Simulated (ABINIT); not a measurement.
**Geometry relaxation of MoW (part 4 of 4)**

MoW (Cmmm, 2 atoms in the cell); Kohn-Sham DFT of a periodic cell, LDA, PseudoDojo NC SR LDA v0.4.1 standard, no spin polarisation (ABINIT 10.8.3); cutoff 1088.46 eV, 8×8×4 k-mesh, fermi-dirac of 0.05 eV. The structure derives from a Materials Project entry.

Geometry of the input (Å; fractional positions):
```
1.5793  -2.2343  0.0000
1.5793  2.2343  0.0000
0.0000  0.0000  4.4866
W  0.5000  0.5000  0.5000
Mo 0.0000  0.0000  0.0000
```

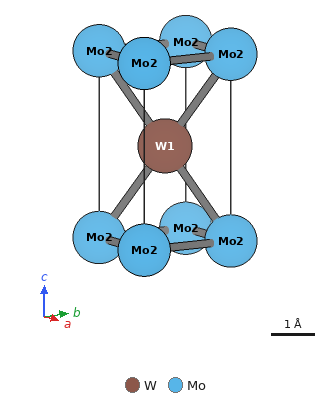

Fig. 1: The geometry at step 5 of the log (ball-and-stick view of the cell of the calculation, seen slightly off an axis; atoms are numbered from 1 in the order of the input).

Output, continued:
```
--- !BeginCycle
iteration_state: {dtset: 1, itime: 9, icycle: 1, }
solver: {iscf: 7, nstep: 80, nline: 4, wfoptalg: 0, }
tolerances: {tolvrs: 1.00E-12, }
...

     iter   Etot(hartree)      deltaE(h)  residm     vres2
 ETOT  1  -146.29550336095    -1.463E+02 6.506E-06 1.187E-03
 ETOT  2  -146.29550334948     1.147E-08 6.198E-06 2.302E-03
 ETOT  3  -146.29550339757    -4.809E-08 7.922E-06 1.965E-03
 ETOT  4  -146.29550357938    -1.818E-07 6.012E-06 4.865E-07
 ETOT  5  -146.29550357951    -1.262E-10 7.697E-06 1.790E-08
 ETOT  6  -146.29550357951    -8.242E-13 5.775E-06 1.084E-08
 ETOT  7  -146.29550357951    -2.416E-12 7.374E-06 4.509E-11
 ETOT  8  -146.29550357951     7.105E-13 5.541E-06 2.557E-12
 ETOT  9  -146.29550357951    -8.811E-13 7.052E-06 8.257E-15

 At SCF step    9       vres2   =  8.26E-15 < tolvrs=  1.00E-12 =>converged.

 Cartesian components of stress tensor (hartree/bohr^3)
  sigma(1 1)=  3.02223767E-07  sigma(3 2)=  0.00000000E+00
  sigma(2 2)=  3.08217872E-07  sigma(3 1)=  0.00000000E+00
  sigma(3 3)=  3.23348600E-07  sigma(2 1)=  0.00000000E+00

--- !ResultsGS
iteration_state: {dtset: 1, itime: 9, icycle: 1, }
comment   : Summary of ground state results
lattice_vectors:
- [  2.9686296,  -4.1881157,   0.0000000, ]
- [  2.9686296,   4.1881157,   0.0000000, ]
- [  0.0000000,   0.0000000,   8.2706452, ]
lattice_lengths: [   5.13352,    5.13352,    8.27065, ]
lattice_angles: [ 90.000,  90.000, 109.340, ] # degrees, (23, 13, 12)
lattice_volume:   2.0565727E+02
convergence: {deltae: -8.811E-13, res2:  8.257E-15, residm:  7.052E-06, diffor: null, }
etotal    :  -1.46295504E+02
entropy   :   0.00000000E+00
fermie    :   6.90176036E-01
cartesian_stress_tensor: # hartree/bohr^3
- [  3.02223767E-07,   0.00000000E+00,   0.00000000E+00, ]
- [  0.00000000E+00,   3.08217872E-07,   0.00000000E+00, ]
- [  0.00000000E+00,   0.00000000E+00,   3.23348600E-07, ]
pressure_GPa:  -9.1577E-03
xred      :
- [  5.0000E-01,   5.0000E-01,   5.0000E-01,  W]
- [  0.0000E+00,   0.0000E+00,   0.0000E+00, Mo]
cartesian_forces: # hartree/bohr
- [ -0.00000000E+00,  -0.00000000E+00,  -0.00000000E+00, ]
- [ -0.00000000E+00,  -0.00000000E+00,  -0.00000000E+00, ]
force_length_stats: {min:   0.00000000E+00, max:   0.00000000E+00, mean:   0.00000000E+00, }
...

 Integrated electronic density in atomic spheres:
 ------------------------------------------------
 Atom  Sphere_radius  Integrated_density
    1        2.00000         10.22621056
    2        2.00000         10.56471767

---OUTPUT-----------------------------------------------------------------------

 Cartesian coordinates (xcart) [bohr]
  2.96862957097517E+00 -2.08850347571857E-17  4.13532258533737E+00
  0.00000000000000E+00  0.00000000000000E+00  0.00000000000000E+00
 Reduced coordinates (xred)
  5.00000000000000E-01  5.00000000000000E-01  5.00000000000000E-01
  0.00000000000000E+00  0.00000000000000E+00  0.00000000000000E+00
 Cartesian forces (fcart) [Ha/bohr]; max,rms= 0.00000E+00 0.00000E+00 (free atoms)
 -0.00000000000000E+00 -0.00000000000000E+00 -0.00000000000000E+00
 -0.00000000000000E+00 -0.00000000000000E+00 -0.00000000000000E+00
 Gradient of E wrt nuclear positions in reduced coordinates (gred)
  0.00000000000000E+00  0.00000000000000E+00  0.00000000000000E+00
  0.00000000000000E+00  0.00000000000000E+00  0.00000000000000E+00
 Scale of Primitive Cell (acell) [bohr]
  5.13352455831089E+00  5.13352455831089E+00  8.27064517067473E+00
 Real space primitive translations (rprimd) [bohr]
  2.96862957097517E+00 -4.18811566950016E+00  0.00000000000000E+00
  2.96862957097517E+00  4.18811566950016E+00  0.00000000000000E+00
  0.00000000000000E+00  0.00000000000000E+00  8.27064517067473E+00
 Unitary Cell Volume (ucvol) [Bohr^3]=  2.05657267710355E+02
 Angles (23,13,12)= [degrees]
  9.00000000000000E+01  9.00000000000000E+01  1.09340274441987E+02
 Lengths [Bohr]
  5.13352455831089E+00  5.13352455831089E+00  8.27064517067473E+00
 Stress tensor in cartesian coordinates (strten) [Ha/bohr^3]
  3.02223767373322E-07  0.00000000000000E+00  0.00000000000000E+00
  0.00000000000000E+00  3.08217871836103E-07  0.00000000000000E+00
  0.00000000000000E+00  0.00000000000000E+00  3.23348599642198E-07
 Total energy (etotal) [Ha]= -1.46295503579514E+02

 Difference of energy with previous step (new-old):
           Absolute (Ha)=-4.14832E-08
           Relative     =-2.83557E-10

--- Iteration: (10/50) Internal Cycle: (1/1)
--------------------------------------------------------------------------------

---SELF-CONSISTENT-FIELD CONVERGENCE--------------------------------------------

--- !BeginCycle
iteration_state: {dtset: 1, itime: 10, icycle: 1, }
solver: {iscf: 7, nstep: 80, nline: 4, wfoptalg: 0, }
tolerances: {tolvrs: 1.00E-12, }
...

     iter   Etot(hartree)      deltaE(h)  residm     vres2
 ETOT  1  -146.29550357527    -1.463E+02 6.718E-06 3.163E-05
 ETOT  2  -146.29550356911     6.163E-09 6.437E-06 1.142E-04
 ETOT  3  -146.29550357767    -8.558E-09 4.819E-06 3.030E-05
 ETOT  4  -146.29550358043    -2.759E-09 6.120E-06 1.731E-08
 ETOT  5  -146.29550358043    -4.235E-12 4.599E-06 1.337E-10
 ETOT  6  -146.29550358043     2.018E-12 5.813E-06 1.155E-10
 ETOT  7  -146.29550358043    -3.183E-12 4.373E-06 2.218E-12
 ETOT  8  -146.29550358043     1.876E-12 5.511E-06 1.691E-14

 At SCF step    8       vres2   =  1.69E-14 < tolvrs=  1.00E-12 =>converged.

 Cartesian components of stress tensor (hartree/bohr^3)
  sigma(1 1)=  1.64094778E-08  sigma(3 2)=  0.00000000E+00
  sigma(2 2)=  4.98174271E-08  sigma(3 1)=  0.00000000E+00
  sigma(3 3)=  3.19416720E-08  sigma(2 1)=  0.00000000E+00

--- !ResultsGS
iteration_state: {dtset: 1, itime: 10, icycle: 1, }
comment   : Summary of ground state results
lattice_vectors:
- [  2.9686034,  -4.1880875,   0.0000000, ]
- [  2.9686034,   4.1880875,   0.0000000, ]
- [  0.0000000,   0.0000000,   8.2705585, ]
lattice_lengths: [   5.13349,    5.13349,    8.27056, ]
lattice_angles: [ 90.000,  90.000, 109.340, ] # degrees, (23, 13, 12)
lattice_volume:   2.0565191E+02
convergence: {deltae:  1.876E-12, res2:  1.691E-14, residm:  5.511E-06, diffor: null, }
etotal    :  -1.46295504E+02
entropy   :   0.00000000E+00
fermie    :   6.90197311E-01
cartesian_stress_tensor: # hartree/bohr^3
- [  1.64094778E-08,   0.00000000E+00,   0.00000000E+00, ]
- [  0.00000000E+00,   4.98174271E-08,   0.00000000E+00, ]
- [  0.00000000E+00,   0.00000000E+00,   3.19416720E-08, ]
pressure_GPa:  -9.6274E-04
xred      :
- [  5.0000E-01,   5.0000E-01,   5.0000E-01,  W]
- [  0.0000E+00,   0.0000E+00,   0.0000E+00, Mo]
cartesian_forces: # hartree/bohr
- [ -0.00000000E+00,  -0.00000000E+00,  -0.00000000E+00, ]
- [ -0.00000000E+00,  -0.00000000E+00,  -0.00000000E+00, ]
force_length_stats: {min:   0.00000000E+00, max:   0.00000000E+00, mean:   0.00000000E+00, }
...

 Integrated electronic density in atomic spheres:
 ------------------------------------------------
 Atom  Sphere_radius  Integrated_density
    1        2.00000         10.22616590
    2        2.00000         10.56467442

---OUTPUT-----------------------------------------------------------------------

 Cartesian coordinates (xcart) [bohr]
  2.96860337624521E+00 -2.08819062118645E-17  4.13527923166305E+00
  0.00000000000000E+00  0.00000000000000E+00  0.00000000000000E+00
 Reduced coordinates (xred)
  5.00000000000000E-01  5.00000000000000E-01  5.00000000000000E-01
  0.00000000000000E+00  0.00000000000000E+00  0.00000000000000E+00
 Cartesian forces (fcart) [Ha/bohr]; max,rms= 0.00000E+00 0.00000E+00 (free atoms)
 -0.00000000000000E+00 -0.00000000000000E+00 -0.00000000000000E+00
 -0.00000000000000E+00 -0.00000000000000E+00 -0.00000000000000E+00
 Gradient of E wrt nuclear positions in reduced coordinates (gred)
  0.00000000000000E+00  0.00000000000000E+00  0.00000000000000E+00
  0.00000000000000E+00  0.00000000000000E+00  0.00000000000000E+00
 Scale of Primitive Cell (acell) [bohr]
  5.13348642054574E+00  5.13348642054574E+00  8.27055846332610E+00
 Real space primitive translations (rprimd) [bohr]
  2.96860337624520E+00 -4.18808749006908E+00  0.00000000000000E+00
  2.96860337624520E+00  4.18808749006908E+00  0.00000000000000E+00
  0.00000000000000E+00  0.00000000000000E+00  8.27055846332610E+00
 Unitary Cell Volume (ucvol) [Bohr^3]=  2.05651913259420E+02
 Angles (23,13,12)= [degrees]
  9.00000000000000E+01  9.00000000000000E+01  1.09340387726379E+02
 Lengths [Bohr]
  5.13348642054574E+00  5.13348642054574E+00  8.27055846332610E+00
 Stress tensor in cartesian coordinates (strten) [Ha/bohr^3]
  1.64094777523049E-08  0.00000000000000E+00  0.00000000000000E+00
  0.00000000000000E+00  4.98174270516238E-08  0.00000000000000E+00
  0.00000000000000E+00  0.00000000000000E+00  3.19416719775367E-08
 Total energy (etotal) [Ha]= -1.46295503580432E+02

 Difference of energy with previous step (new-old):
           Absolute (Ha)=-9.18334E-10
           Relative     =-6.27725E-12

 At Broyd/MD step  10, gradients are converged :
  max grad (force/stress) = 4.9817E-06 < tolmxf= 2.0000E-05 ha/bohr (free atoms)

================================================================================

 ----iterations are completed or convergence reached----

 Mean square residual over all n,k,spin=   67.883E-10; max=  55.113E-07
 reduced coordinates (array xred) for    2 atoms
       0.500000000000      0.500000000000      0.500000000000
       0.000000000000      0.000000000000      0.000000000000
 rms dE/dt=  0.0000E+00; max dE/dt=  0.0000E+00; dE/dt below (all hartree)
    1       0.000000000000      0.000000000000      0.000000000000
    2       0.000000000000      0.000000000000      0.000000000000

 cartesian coordinates (angstrom) at end:
    1      1.57091725385294    -0.00000000000000     2.18829552863199
    2      0.00000000000000     0.00000000000000     0.00000000000000

 cartesian forces (hartree/bohr) at end:
    1     -0.00000000000000    -0.00000000000000    -0.00000000000000
    2     -0.00000000000000    -0.00000000000000    -0.00000000000000
 frms,max,avg= 0.0000000E+00 0.0000000E+00   0.000E+00  0.000E+00  0.000E+00 h/b

 cartesian forces (eV/Angstrom) at end:
    1     -0.00000000000000    -0.00000000000000    -0.00000000000000
    2     -0.00000000000000    -0.00000000000000    -0.00000000000000
 frms,max,avg= 0.0000000E+00 0.0000000E+00   0.000E+00  0.000E+00  0.000E+00 e/A
 length scales=  5.133486420546  5.133486420546  8.270558463326 bohr
              =  2.716524024390  2.716524024390  4.376591057264 angstroms
 Fermi (or HOMO) energy (hartree) =   0.69020   Average Vxc (hartree)=  -0.52468
 Eigenvalues (hartree) for nkpt=  63  k points:
 kpt#   1, nband= 18, wtk=  0.00391, kpt=  0.0000  0.0000  0.0000 (reduced coord)
  -2.02762   -1.54863   -0.72169   -0.69845   -0.68888   -0.59364   -0.57992   -0.57224
   0.37174    0.47788    0.55793    0.63701    0.64515    0.64581    0.74872    0.75679
   0.75709    0.77936
      occupation numbers for kpt#   1
   2.00000    2.00000    2.00000    2.00000    2.00000    2.00000    2.00000    2.00000
   2.00000    2.00000    2.00000    2.00000    2.00000    2.00000    0.00000    0.00000
   0.00000    0.00000
 prteigrs : prtvol=0 or 1, do not print more k-points.

--- !EnergyTerms
iteration_state     : {dtset: 1, itime: 10, icycle: 1, }
comment             : Components of total free energy in Hartree
kinetic             :  4.26581157828240E+01
hartree             :  1.64489014433558E+01
xc                  : -2.67752767724961E+01
Ewald energy        : -1.20840969413536E+02
psp_core            :  3.69641211499467E+00
local_psp           : -8.28410359092075E+01
non_local_psp       :  2.13585878186692E+01
internal            : -1.46295264935396E+02
'-kT*entropy'       : -2.38645036482317E-04
total_energy        : -1.46295503580432E+02
total_energy_eV     : -3.98090345397743E+03
band_energy         : -8.09772771238122E+00
...

 Cartesian components of stress tensor (hartree/bohr^3)
  sigma(1 1)=  1.64094778E-08  sigma(3 2)=  0.00000000E+00
  sigma(2 2)=  4.98174271E-08  sigma(3 1)=  0.00000000E+00
  sigma(3 3)=  3.19416720E-08  sigma(2 1)=  0.00000000E+00

-Cartesian components of stress tensor (GPa)         [Pressure= -9.6274E-04 GPa]
- sigma(1 1)=  4.82783504E-04  sigma(3 2)=  0.00000000E+00
- sigma(2 2)=  1.46567931E-03  sigma(3 1)=  0.00000000E+00
- sigma(3 3)=  9.39756435E-04  sigma(2 1)=  0.00000000E+00

== END DATASET(S) ==============================================================
================================================================================

 -outvars: echo values of variables after computation  --------
            acell      5.1334864205E+00  5.1334864205E+00  8.2705584633E+00 Bohr
           etotal     -1.4629550358E+02
            fcart     -0.0000000000E+00 -0.0000000000E+00 -0.0000000000E+00
                      -0.0000000000E+00 -0.0000000000E+00 -0.0000000000E+00
            rprim      5.7828211337E-01 -8.1583686933E-01  0.0000000000E+00
                       5.7828211337E-01  8.1583686933E-01  0.0000000000E+00
                       0.0000000000E+00  0.0000000000E+00  1.0000000000E+00
           strten      1.6409477752E-08  4.9817427052E-08  3.1941671978E-08
                       0.0000000000E+00  0.0000000000E+00  0.0000000000E+00
           xangst      1.5709172539E+00 -1.1050228880E-17  2.1882955286E+00
                       0.0000000000E+00  0.0000000000E+00  0.0000000000E+00
             xred      5.0000000000E-01  5.0000000000E-01  5.0000000000E-01
                       0.0000000000E+00  0.0000000000E+00  0.0000000000E+00
 Calculation completed.
```

Trajectory as extended XYZ (Å, eV, eV/Å), 10 frames, from step=0 to step=9:
```
2
Lattice="1.5793 -2.2343 0.0000 1.5793 2.2343 0.0000 0.0000 0.0000 4.4866" Properties=species:S:1:pos:R:3:forces:R:3 step=0 energy=-3980.85727
W     1.5793    0.0000    2.2433    0.0000   0.0000   0.0000
Mo    0.0000    0.0000    0.0000    0.0000   0.0000   0.0000
2
Lattice="1.5642 -2.2100 0.0000 1.5642 2.2100 0.0000 0.0000 0.0000 4.4276" Properties=species:S:1:pos:R:3:forces:R:3 step=1 energy=-3980.89972
W     1.5642    0.0000    2.2138    0.0000   0.0000   0.0000
Mo    0.0000    0.0000    0.0000    0.0000   0.0000   0.0000
2
Lattice="1.5643 -2.2076 0.0000 1.5643 2.2076 0.0000 0.0000 0.0000 4.4100" Properties=species:S:1:pos:R:3:forces:R:3 step=2 energy=-3980.90150
W     1.5643    0.0000    2.2050    0.0000   0.0000   0.0000
Mo    0.0000    0.0000    0.0000    0.0000   0.0000   0.0000
2
Lattice="1.5671 -2.2088 0.0000 1.5671 2.2088 0.0000 0.0000 0.0000 4.3918" Properties=species:S:1:pos:R:3:forces:R:3 step=3 energy=-3980.90269
W     1.5671    0.0000    2.1959    0.0000   0.0000   0.0000
Mo    0.0000    0.0000    0.0000    0.0000   0.0000   0.0000
2
Lattice="1.5711 -2.2128 0.0000 1.5711 2.2128 0.0000 0.0000 0.0000 4.3760" Properties=species:S:1:pos:R:3:forces:R:3 step=4 energy=-3980.90333
W     1.5711    0.0000    2.1880    0.0000   0.0000   0.0000
Mo    0.0000    0.0000    0.0000    0.0000   0.0000   0.0000
2
Lattice="1.5715 -2.2146 0.0000 1.5715 2.2146 0.0000 0.0000 0.0000 4.3766" Properties=species:S:1:pos:R:3:forces:R:3 step=5 energy=-3980.90343
W     1.5715    0.0000    2.1883    0.0000   0.0000   0.0000
Mo    0.0000    0.0000    0.0000    0.0000   0.0000   0.0000
2
Lattice="1.5713 -2.2157 0.0000 1.5713 2.2157 0.0000 0.0000 0.0000 4.3772" Properties=species:S:1:pos:R:3:forces:R:3 step=6 energy=-3980.90345
W     1.5713    0.0000    2.1886    0.0000   0.0000   0.0000
Mo    0.0000    0.0000    0.0000    0.0000   0.0000   0.0000
2
Lattice="1.5711 -2.2161 0.0000 1.5711 2.2161 0.0000 0.0000 0.0000 4.3769" Properties=species:S:1:pos:R:3:forces:R:3 step=7 energy=-3980.90345
W     1.5711    0.0000    2.1885    0.0000   0.0000   0.0000
Mo    0.0000    0.0000    0.0000    0.0000   0.0000   0.0000
2
Lattice="1.5709 -2.2163 0.0000 1.5709 2.2163 0.0000 0.0000 0.0000 4.3766" Properties=species:S:1:pos:R:3:forces:R:3 step=8 energy=-3980.90345
W     1.5709    0.0000    2.1883    0.0000   0.0000   0.0000
Mo    0.0000    0.0000    0.0000    0.0000   0.0000   0.0000
2
Lattice="1.5709 -2.2162 0.0000 1.5709 2.2162 0.0000 0.0000 0.0000 4.3766" Properties=species:S:1:pos:R:3:forces:R:3 step=9 energy=-3980.90345
W     1.5709    0.0000    2.1883    0.0000   0.0000   0.0000
Mo    0.0000    0.0000    0.0000    0.0000   0.0000   0.0000
```

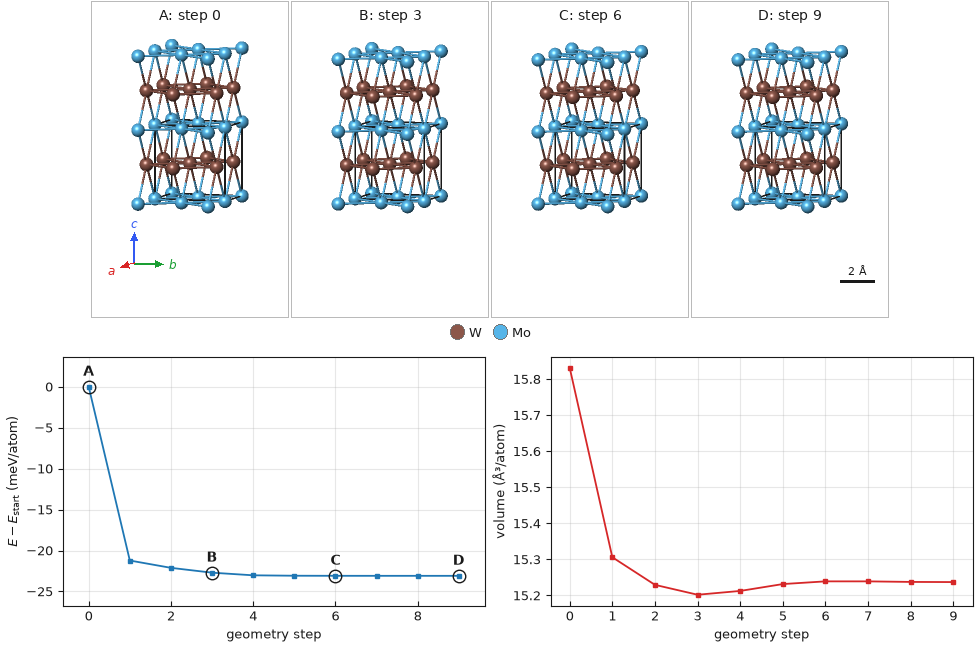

Fig. 2: Frames of the relaxation (ball-and-stick view of the cell 2 times as large as that of the calculation, set on its symmetry axes, repeated 2 × 1 × 2, seen slightly off an axis) above the curves, on which the letters mark them (steps are counted from 0).

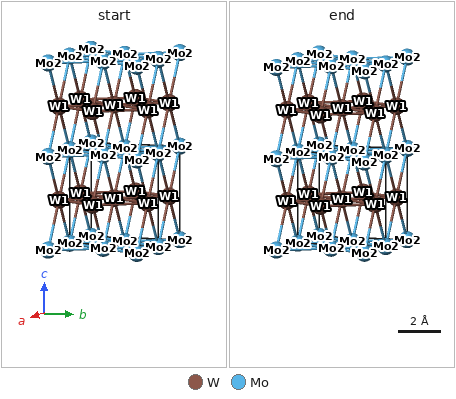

Fig. 3: Before (left) and after (right) the relaxation, at one scale (ball-and-stick view of the cell 2 times as large as that of the calculation, set on its symmetry axes, repeated 2 × 1 × 2, seen slightly off an axis). No atom moves by more than 0.005 Å relative to the cell. Cell: a 3.159 → 3.142 Å (−0.5 %), b 4.469 → 4.432 Å (−0.8 %), c 4.487 → 4.377 Å (−2.5 %). Volume −3.8 %. Among the contacts that change: W1–Mo2 2.743 → 2.694 Å, W1–W1 2.736 → 2.717 Å, Mo2–Mo2 2.736 → 2.717 Å. The space group stays Cmmm (No. 65). Over 9 geometry steps the energy falls by 23.1 meV per atom. All forces vanish by symmetry, so only the cell relaxes. (Atoms are counted from 1 in the order of the input.)

The LDA cell relaxation behind this (2 atoms in its input) needed 2.7 min (wall time) on 4 MPI ranks of AMD EPYC 9R45 (Zen 5). The command was `mpirun --bind-to none -np 4 abinit run.abi > log 2>&1`. The host was shared, so the time is rough.
